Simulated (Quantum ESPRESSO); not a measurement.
## Run report: Li, phonon calculation

System: Li (Im-3m, 1 atom in the cell).
Method: Kohn-Sham DFT of a periodic cell, LDA, JTH 2.0 LDA, no spin polarisation (Quantum ESPRESSO 7.5).

The structure derives from an entry of the Crystallography Open Database.

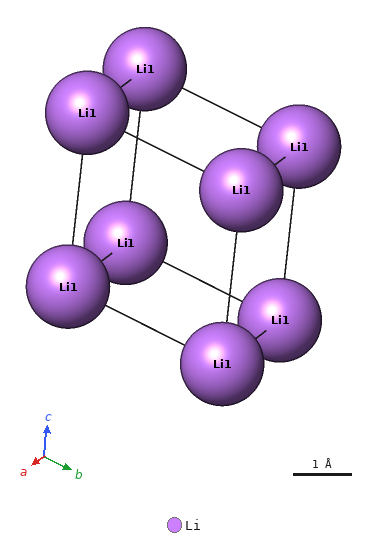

The structure as given in the input (spheres-only view of the cell of the calculation, seen slightly off an axis; atoms are numbered from 1 in the order of the input).

Input file:
```
&CONTROL
  calculation = 'scf'
  prefix = 'pwscf'
  outdir = './tmp'
  pseudo_dir = './pseudo'
  tprnfor = .true.
  tstress = .true.
  disk_io = 'low'
/
&SYSTEM
  ibrav = 0
  nat = 1
  ntyp = 1
  ecutwfc = 36
  ecutrho = 216
  nbnd = 6
  occupations = 'smearing'
  smearing = 'gaussian'
  degauss = 0.01999163
/
&ELECTRONS
  conv_thr = 2d-10
  electron_maxstep = 120
  mixing_beta = 0.5
/
ATOMIC_SPECIES
Li     6.9400 Li.LDA_PW-JTH.UPF
CELL_PARAMETERS angstrom
  -1.7546500000    1.7546500000    1.7546500000
   1.7546500000   -1.7546500000    1.7546500000
   1.7546500000    1.7546500000   -1.7546500000
ATOMIC_POSITIONS angstrom
Li     0.0000000000    0.0000000000    0.0000000000
K_POINTS automatic
11 11 11 0 0 0
```

File scf2.in:
```
&CONTROL
  calculation = 'scf'
  prefix = 'pwscf'
  outdir = './tmp'
  pseudo_dir = './pseudo'
  tprnfor = .true.
  tstress = .true.
  disk_io = 'low'
/
&SYSTEM
  ibrav = 0
  nat = 1
  ntyp = 1
  ecutwfc = 36
  ecutrho = 216
  nbnd = 6
  occupations = 'smearing'
  smearing = 'gaussian'
  degauss = 0.01999163
/
&ELECTRONS
  conv_thr = 1d-13
  electron_maxstep = 120
  mixing_beta = 0.5
  startingpot = 'file'
  startingwfc = 'file'
/
ATOMIC_SPECIES
Li     6.9400 Li.LDA_PW-JTH.UPF
CELL_PARAMETERS angstrom
  -1.7546500000    1.7546500000    1.7546500000
   1.7546500000   -1.7546500000    1.7546500000
   1.7546500000    1.7546500000   -1.7546500000
ATOMIC_POSITIONS angstrom
Li     0.0000000000    0.0000000000    0.0000000000
K_POINTS automatic
11 11 11 0 0 0
```

File ph.in:
```
phonons of Li
&INPUTPH
  prefix = 'pwscf'
  outdir = './tmp'
  tr2_ph = 1d-16
  fildyn = 'dyn'
  niter_ph = 60
  alpha_mix(1) = 0.4
/
0.0000000000 0.8660254038 0.0000000000
```

Machine: 1 thread of Arm Neoverse V2, 24 GiB of memory available, shared host.

Launch command:
```bash
OMP_NUM_THREADS=1 pw.x -in pw.in > pw.out
OMP_NUM_THREADS=1 pw.x -in scf2.in > scf2.out
OMP_NUM_THREADS=1 ph.x -in ph.in > ph.out
```

What the program printed:
```
This program is part of the open-source Quantum ESPRESSO suite
     for quantum simulation of materials; please cite
         "P. Giannozzi et al., J. Phys.:Condens. Matter 21 395502 (2009);
         "P. Giannozzi et al., J. Phys.:Condens. Matter 29 465901 (2017);
         "P. Giannozzi et al., J. Chem. Phys. 152 154105 (2020);
          URL
     in publications or presentations arising from this work. More details at

     file Li.LDA_PW-JTH.UPF: wavefunction(s)  1S 2S 0S 2P 0P renormalized
     Message from routine setup:
     using ibrav=0 with symmetry is DISCOURAGED, use correct ibrav instead

     G-vector sticks info
     --------------------
     sticks:   dense  smooth     PW     G-vecs:    dense   smooth      PW
     Sum         535     345    129                 7803     4213     887

     Using Slab Decomposition

     bravais-lattice index     =            0
     lattice parameter (alat)  =       5.7431  a.u.
     unit-cell volume          =     145.8237 (a.u.)^3
     number of atoms/cell      =            1
     number of atomic types    =            1
     number of electrons       =         3.00
     number of Kohn-Sham states=            6
     kinetic-energy cutoff     =      36.0000  Ry
     charge density cutoff     =     216.0000  Ry
     scf convergence threshold =      2.0E-10
     mixing beta               =       0.5000
     number of iterations used =            8  plain     mixing
     Exchange-correlation= SLA PW NOGX NOGC
                           (   1   4   0   0   0   0   0)

     celldm(1)=   5.743148  celldm(2)=   0.000000  celldm(3)=   0.000000
     celldm(4)=   0.000000  celldm(5)=   0.000000  celldm(6)=   0.000000

     crystal axes: (cart. coord. in units of alat)
               a(1) = (  -0.577350   0.577350   0.577350 )
               a(2) = (   0.577350  -0.577350   0.577350 )
               a(3) = (   0.577350   0.577350  -0.577350 )

     reciprocal axes: (cart. coord. in units 2 pi/alat)
               b(1) = ( -0.000000  0.866025  0.866025 )
               b(2) = (  0.866025 -0.000000  0.866025 )
               b(3) = (  0.866025  0.866025  0.000000 )

     PseudoPot. # 1 for Li read from file:
     Li.LDA_PW-JTH.UPF
     Pseudo is Projector augmented-wave + core cor, Zval =  3.0
     Generated using ATOMPAW code
     Shape of augmentation charge: BESSEL
     Using radial grid of  865 points,  5 beta functions with:
                l(1) =   0
                l(2) =   0
                l(3) =   0
                l(4) =   1
                l(5) =   1
     Q(r) pseudized with 0 coefficients

     atomic species   valence    mass     pseudopotential
     Li                3.00     6.94000     Li( 1.00)

     48 Sym. Ops., with inversion, found

   Cartesian axes

     site n.     atom                  positions (alat units)
         1        Li     tau(   1) = (   0.0000000   0.0000000   0.0000000  )

     number of k points=    56  Gaussian smearing, width (Ry)=  0.0200
                       cart. coord. in units 2pi/alat
        k(    1) = (   0.0000000   0.0000000   0.0000000), wk =   0.0015026
        k(    2) = (   0.0787296   0.0787296   0.0000000), wk =   0.0180316
        k(    3) = (   0.1574592   0.1574592   0.0000000), wk =   0.0180316
        k(    4) = (   0.2361887   0.2361887   0.0000000), wk =   0.0180316
        k(    5) = (   0.3149183   0.3149183   0.0000000), wk =   0.0180316
        k(    6) = (   0.3936479   0.3936479   0.0000000), wk =   0.0180316
        k(    7) = (   0.1574592   0.0787296   0.0787296), wk =   0.0360631
        k(    8) = (   0.2361887   0.1574592   0.0787296), wk =   0.0721262
        k(    9) = (   0.3149183   0.2361887   0.0787296), wk =   0.0721262
        k(   10) = (   0.3936479   0.3149183   0.0787296), wk =   0.0721262
        k(   11) = (   0.4723775   0.3936479   0.0787296), wk =   0.0360631
        k(   12) = (   0.3149183   0.1574592   0.1574592), wk =   0.0360631
        k(   13) = (   0.3936479   0.2361887   0.1574592), wk =   0.0721262
        k(   14) = (   0.4723775   0.3149183   0.1574592), wk =   0.0721262
        k(   15) = (   0.4723775   0.2361887   0.2361887), wk =   0.0360631
        k(   16) = (   0.5511071   0.3149183   0.2361887), wk =   0.0360631
        k(   17) = (   0.1574592   0.1574592   0.1574592), wk =   0.0120210
        k(   18) = (   0.2361887   0.2361887   0.1574592), wk =   0.0360631
        k(   19) = (   0.3149183   0.3149183   0.1574592), wk =   0.0360631
        k(   20) = (   0.3936479   0.3936479   0.1574592), wk =   0.0360631
        k(   21) = (  -0.0000000  -0.0000000   0.1574592), wk =   0.0090158
        k(   22) = (   0.3149183   0.2361887   0.2361887), wk =   0.0360631
        k(   23) = (   0.3936479   0.3149183   0.2361887), wk =   0.0721262
        k(   24) = (   0.4723775   0.3936479   0.2361887), wk =   0.0360631
        k(   25) = (   0.0000000  -0.0787296   0.2361887), wk =   0.0360631
        k(   26) = (   0.4723775   0.3149183   0.3149183), wk =   0.0360631
        k(   27) = (  -0.0000000  -0.1574592   0.3149183), wk =   0.0360631
        k(   28) = (   0.0787296  -0.0787296   0.3149183), wk =   0.0360631
        k(   29) = (  -0.0000000  -0.2361887   0.3936479), wk =   0.0360631
        k(   30) = (   0.0787296  -0.1574592   0.3936479), wk =   0.0721262
        k(   31) = (  -0.0000000  -0.3149183   0.4723775), wk =   0.0360631
        k(   32) = (   0.0787296  -0.2361887   0.4723775), wk =   0.0721262
        k(   33) = (   0.1574592  -0.1574592   0.4723775), wk =   0.0360631
        k(   34) = (  -0.7872958  -0.3149183  -0.3149183), wk =   0.0360631
        k(   35) = (  -0.7085662  -0.2361887  -0.3149183), wk =   0.0721262
        k(   36) = (  -0.6298367  -0.2361887  -0.2361887), wk =   0.0120210
        k(   37) = (   0.3149183   0.3149183   0.3149183), wk =   0.0120210
        k(   38) = (   0.3936479   0.3936479   0.3149183), wk =   0.0360631
        k(   39) = (   0.0000000   0.0000000   0.3149183), wk =   0.0090158
        k(   40) = (   0.4723775   0.3936479   0.3936479), wk =   0.0120210
        k(   41) = (  -0.0000000  -0.0787296   0.3936479), wk =   0.0360631
        k(   42) = (  -0.0000000  -0.1574592   0.4723775), wk =   0.0360631
        k(   43) = (   0.0787296  -0.0787296   0.4723775), wk =   0.0360631
        k(   44) = (  -0.0000000  -0.2361887   0.5511071), wk =   0.0360631
        k(   45) = (   0.0787296  -0.1574592   0.5511071), wk =   0.0721262
        k(   46) = (  -0.7872958  -0.2361887  -0.2361887), wk =   0.0360631
        k(   47) = (  -0.7085662  -0.1574592  -0.2361887), wk =   0.0360631
        k(   48) = (  -0.0000000  -0.0000000   0.4723775), wk =   0.0090158
        k(   49) = (  -0.0000000  -0.0787296   0.5511071), wk =   0.0360631
        k(   50) = (  -0.0000000  -0.1574592   0.6298367), wk =   0.0360631
        k(   51) = (   0.0787296  -0.0787296   0.6298367), wk =   0.0360631
        k(   52) = (  -0.7872958  -0.1574592  -0.1574592), wk =   0.0360631
        k(   53) = (  -0.0000000  -0.0000000   0.6298367), wk =   0.0090158
        k(   54) = (  -0.0000000  -0.0787296   0.7085662), wk =   0.0360631
        k(   55) = (  -0.7872958  -0.0787296  -0.0787296), wk =   0.0120210
        k(   56) = (  -0.0000000  -0.0000000   0.7872958), wk =   0.0090158

     Dense  grid:     7803 G-vectors     FFT dimensions: (  27,  27,  27)

     Smooth grid:     4213 G-vectors     FFT dimensions: (  24,  24,  24)

     Initial potential from superposition of free atoms

     starting charge       2.9953, renormalised to       3.0000
     Starting wfcs are    9 randomized atomic wfcs

     Self-consistent Calculation

     iteration #  1     ecut=    36.00 Ry     beta= 0.50
     Davidson diagonalization with overlap
     ethr =  1.00E-02,  avg # of iterations =  5.0

     Threshold (ethr) on eigenvalues was too large:
     Diagonalizing with lowered threshold

     Davidson diagonalization with overlap
     ethr =  2.37E-05,  avg # of iterations =  5.5

     total energy              =     -14.81890109 Ry
     estimated scf accuracy    <       0.00070406 Ry

     iteration #  2     ecut=    36.00 Ry     beta= 0.50
     Davidson diagonalization with overlap
     ethr =  2.35E-05,  avg # of iterations =  2.0

     total energy              =     -14.81793664 Ry
     estimated scf accuracy    <       0.00004626 Ry

     iteration #  3     ecut=    36.00 Ry     beta= 0.50
     Davidson diagonalization with overlap
     ethr =  1.54E-06,  avg # of iterations =  3.3

     total energy              =     -14.81795306 Ry
     estimated scf accuracy    <       0.00001357 Ry

     iteration #  4     ecut=    36.00 Ry     beta= 0.50
     Davidson diagonalization with overlap
     ethr =  4.52E-07,  avg # of iterations =  2.1

     total energy              =     -14.81797323 Ry
     estimated scf accuracy    <          9.8E-09 Ry

     iteration #  5     ecut=    36.00 Ry     beta= 0.50
     Davidson diagonalization with overlap
     ethr =  3.27E-10,  avg # of iterations =  2.1

     total energy              =     -14.81797299 Ry
     estimated scf accuracy    <          1.2E-09 Ry

     iteration #  6     ecut=    36.00 Ry     beta= 0.50
     Davidson diagonalization with overlap
     ethr =  4.06E-11,  avg # of iterations =  3.1

     total energy              =     -14.81797302 Ry
     estimated scf accuracy    <          1.4E-09 Ry

     iteration #  7     ecut=    36.00 Ry     beta= 0.50
     Davidson diagonalization with overlap
     ethr =  4.06E-11,  avg # of iterations =  2.0

     End of self-consistent calculation

          k = 0.0000 0.0000 0.0000 (   555 PWs)   bands (ev):

   -45.0222  -2.7252  14.3911  14.3911  14.3911  19.3915

          k = 0.0787 0.0787 0.0000 (   543 PWs)   bands (ev):

   -45.0203  -2.5747  13.4550  13.7496  14.1581  17.6849

          k = 0.1575 0.1575 0.0000 (   539 PWs)   bands (ev):

   -45.0165  -2.1229  11.0256  12.5978  13.5488  16.3460

          k = 0.2362 0.2362 0.0000 (   541 PWs)   bands (ev):

   -45.0119  -1.3729   8.3182  11.5759  12.8348  15.1487

          k = 0.3149 0.3149 0.0000 (   539 PWs)   bands (ev):

   -45.0075  -0.3556   5.8965  10.8564  12.2633  14.3473

          k = 0.3936 0.3936 0.0000 (   531 PWs)   bands (ev):

   -45.0045   0.7140   4.1065  10.4889  11.9557  13.9460

          k = 0.1575 0.0787 0.0787 (   544 PWs)   bands (ev):

   -45.0179  -2.2734  12.3073  12.3497  13.4332  16.9359

          k = 0.2362 0.1575 0.0787 (   534 PWs)   bands (ev):

   -45.0132  -1.6704   9.6919  11.2512  12.5423  16.6343

          k = 0.3149 0.2362 0.0787 (   533 PWs)   bands (ev):

   -45.0087  -0.7754   7.1028  10.4138  11.7775  16.0211

          k = 0.3936 0.3149 0.0787 (   532 PWs)   bands (ev):

   -45.0052   0.3367   4.9269   9.8943  11.2815  15.5641

          k = 0.4724 0.3936 0.0787 (   530 PWs)   bands (ev):

   -45.0038   1.0942   3.8093   9.7188  11.1114  15.4027

          k = 0.3149 0.1575 0.1575 (   536 PWs)   bands (ev):

   -45.0094  -0.9156   8.1205   9.3340  11.7328  16.8317

          k = 0.3936 0.2362 0.1575 (   530 PWs)   bands (ev):

   -45.0055   0.1218   5.9796   8.4121  11.1732  17.0203

          k = 0.4724 0.3149 0.1575 (   529 PWs)   bands (ev):

   -45.0032   1.2676   4.1789   8.0230  10.8800  17.0191

          k = 0.4724 0.2362 0.2362 (   533 PWs)   bands (ev):

   -45.0032   1.2895   4.6459   7.0892  10.8429  17.8311

          k = 0.5511 0.3149 0.2362 (   533 PWs)   bands (ev):

   -45.0024   2.2831   3.5241   6.7085  10.7308  18.2186

          k = 0.1575 0.1575 0.1575 (   534 PWs)   bands (ev):

   -45.0143  -1.8217  11.0991  11.0991  11.4493  17.4862

          k = 0.2362 0.2362 0.1575 (   530 PWs)   bands (ev):

   -45.0100  -1.0689   8.4366  10.0529  10.6251  17.7453

          k = 0.3149 0.3149 0.1575 (   524 PWs)   bands (ev):

   -45.0060  -0.0372   6.0138   9.3224  10.0672  17.6330

          k = 0.3936 0.3936 0.1575 (   531 PWs)   bands (ev):

   -45.0041   1.0853   4.1771   8.9505   9.7817  17.4608

          k =-0.0000-0.0000 0.1575 (   543 PWs)   bands (ev):

   -45.0190  -2.4235  13.0186  13.0186  13.8311  16.4648

          k = 0.3149 0.2362 0.2362 (   525 PWs)   bands (ev):

   -45.0064  -0.1660   6.9982   8.1479   9.9477  18.7965

          k = 0.3936 0.3149 0.2362 (   532 PWs)   bands (ev):

   -45.0043   0.9960   5.0440   7.3654   9.5734  19.2446

          k = 0.4724 0.3936 0.2362 (   525 PWs)   bands (ev):

   -45.0030   1.8904   3.8313   7.1494   9.4490  19.3146

          k = 0.0000-0.0787 0.2362 (   544 PWs)   bands (ev):

   -45.0155  -1.9695  11.0008  11.7854  13.3863  15.3593

          k = 0.4724 0.3149 0.3149 (   527 PWs)   bands (ev):

   -45.0028   2.2665   3.8694   6.2496   9.3590  20.3191

          k =-0.0000-0.1575 0.3149 (   538 PWs)   bands (ev):

   -45.0106  -1.2153   8.3865  10.7242  12.7749  15.4028

          k = 0.0787-0.0787 0.3149 (   539 PWs)   bands (ev):

   -45.0114  -1.3611   9.5092  10.1083  13.0176  14.5484

          k =-0.0000-0.2362 0.3936 (   537 PWs)   bands (ev):

   -45.0064  -0.1894   5.9850   9.9856  12.2396  15.6100

          k = 0.0787-0.1575 0.3936 (   538 PWs)   bands (ev):

   -45.0070  -0.4560   7.2036   9.1048  12.5319  14.7353

          k =-0.0000-0.3149 0.4724 (   533 PWs)   bands (ev):

   -45.0037   0.9015   4.1837   9.6102  11.9469  15.2193

          k = 0.0787-0.2362 0.4724 (   537 PWs)   bands (ev):

   -45.0037   0.6814   5.0699   8.5562  12.1167  15.2980

          k = 0.1575-0.1575 0.4724 (   530 PWs)   bands (ev):

   -45.0033   0.5940   5.7909   7.6566  12.3817  14.8456

          k =-0.7873-0.3149-0.3149 (   530 PWs)   bands (ev):

   -45.0021   1.4877   3.9199   8.3741  11.9655  15.5635

          k =-0.7086-0.2362-0.3149 (   533 PWs)   bands (ev):

   -45.0014   1.8041   4.1878   7.0768  12.2176  15.4789

          k =-0.6298-0.2362-0.2362 (   529 PWs)   bands (ev):

   -45.0005   3.0641   3.0641   6.4933  12.2559  16.4409

          k = 0.3149 0.3149 0.3149 (   523 PWs)   bands (ev):

   -45.0042   0.8866   6.2329   6.2329   9.1257  20.4422

          k = 0.3936 0.3936 0.3149 (   527 PWs)   bands (ev):

   -45.0030   2.1547   4.3778   5.8470   8.8388  21.2048

          k = 0.0000 0.0000 0.3149 (   538 PWs)   bands (ev):

   -45.0120  -1.5087  10.4886  10.4886  13.0285  13.2390

          k = 0.4724 0.3936 0.3936 (   535 PWs)   bands (ev):

   -45.0030   3.4787   3.4787   5.0017   8.6591  22.0466

          k =-0.0000-0.0787 0.3936 (   534 PWs)   bands (ev):

   -45.0075  -0.7422   8.5426   9.3989  12.4297  13.0846

          k =-0.0000-0.1575 0.4724 (   542 PWs)   bands (ev):

   -45.0040   0.3074   6.2578   8.6469  12.0068  13.8374

          k = 0.0787-0.0787 0.4724 (   530 PWs)   bands (ev):

   -45.0034   0.1810   7.2298   8.1007  12.2686  12.7482

          k =-0.0000-0.2362 0.5511 (   530 PWs)   bands (ev):

   -45.0010   1.4597   4.4342   8.2660  11.7793  14.8618

          k = 0.0787-0.1575 0.5511 (   536 PWs)   bands (ev):

   -45.0007   1.3615   5.3600   7.4225  12.1831  13.4134

          k =-0.7873-0.2362-0.2362 (   529 PWs)   bands (ev):

   -44.9992   2.2705   4.1624   7.2243  12.0887  14.3294

          k =-0.7086-0.1575-0.2362 (   529 PWs)   bands (ev):

   -44.9986   2.6376   4.2180   6.5250  13.0726  13.3367

          k =-0.0000-0.0000 0.4724 (   530 PWs)   bands (ev):

   -45.0035   0.0444   8.2966   8.2966  10.8187  12.5968

          k =-0.0000-0.0787 0.5511 (   530 PWs)   bands (ev):

   -44.9999   1.1283   6.6819   7.5385  10.6692  12.6407

          k =-0.0000-0.1575 0.6298 (   530 PWs)   bands (ev):

   -44.9978   2.3732   4.8971   7.1551  10.9723  13.3201

          k = 0.0787-0.0787 0.6298 (   524 PWs)   bands (ev):

   -44.9969   2.3536   5.6758   6.6835  10.7006  12.5384

          k =-0.7873-0.1575-0.1575 (   529 PWs)   bands (ev):

   -44.9962   3.4277   4.5331   6.4032  11.1626  12.5633

          k =-0.0000-0.0000 0.6298 (   522 PWs)   bands (ev):

   -44.9963   2.2553   6.7776   6.7776   9.2050  12.1503

          k =-0.0000-0.0787 0.7086 (   515 PWs)   bands (ev):

   -44.9940   3.5996   5.5681   6.3929   9.4698  11.3284

          k =-0.7873-0.0787-0.0787 (   511 PWs)   bands (ev):

   -44.9929   4.8926   4.8926   6.0189   9.9100   9.9100

          k =-0.0000-0.0000 0.7873 (   502 PWs)   bands (ev):

   -44.9916   5.0028   6.0077   6.0077   8.3981   9.3387

     the Fermi energy is     0.7238 ev

!    total energy              =     -14.81797302 Ry
     total all-electron energy =       -14.817973 Ry
     estimated scf accuracy    <          7.3E-12 Ry
     smearing contrib. (-TS)   =      -0.00117127 Ry
     internal energy E=F+TS    =     -14.81680176 Ry

     The total energy is F=E-TS. E is the sum of the following terms:
     one-electron contribution =     -10.71615246 Ry
     hartree contribution      =       3.02472886 Ry
     xc contribution           =      -2.88688088 Ry
     ewald contribution        =      -4.93893218 Ry
     one-center paw contrib.   =       0.70043489 Ry

     convergence has been achieved in   7 iterations

     Forces acting on atoms (cartesian axes, Ry/au):

     atom    1 type  1   force =     0.00000000    0.00000000    0.00000000

     Total force =     0.000000     Total SCF correction =     0.000000

     Computing stress (Cartesian axis) and pressure

          total   stress  (Ry/bohr**3)                   (kbar)     P=      -19.29
  -0.00013115  -0.00000000  -0.00000000          -19.29       -0.00       -0.00
  -0.00000000  -0.00013115  -0.00000000           -0.00      -19.29       -0.00
  -0.00000000  -0.00000000  -0.00013115           -0.00       -0.00      -19.29

=------------------------------------------------------------------------------=
   JOB DONE.
=------------------------------------------------------------------------------=
```

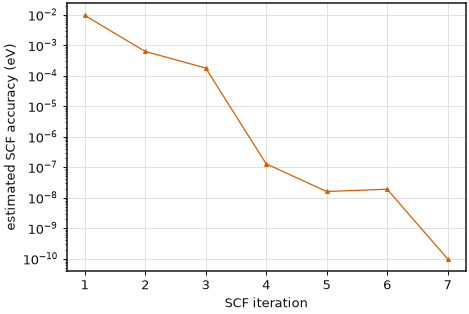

Convergence of the self-consistent field: estimated SCF accuracy against the iteration. The field takes 7 iterations in all.

Results in brief:

| quantity | value |
| --- | --- |
| outcome | converged |
| space group (tolerance 0.01 Å) | Im-3m (229) |
| electrons treated | 3 |
| free energy | −201.6088 eV |
| Fermi energy | 0.724 eV |
| gap on the k-point mesh | none (metallic) |
| pressure | −1.93 GPa |
| largest force (length of the vector) | under 0.001 eV/Å |
| wall time | 11 s |
| peak memory | 0.09 GiB |

Also noted for this run: Interpolation table for Vloc re-allocated.
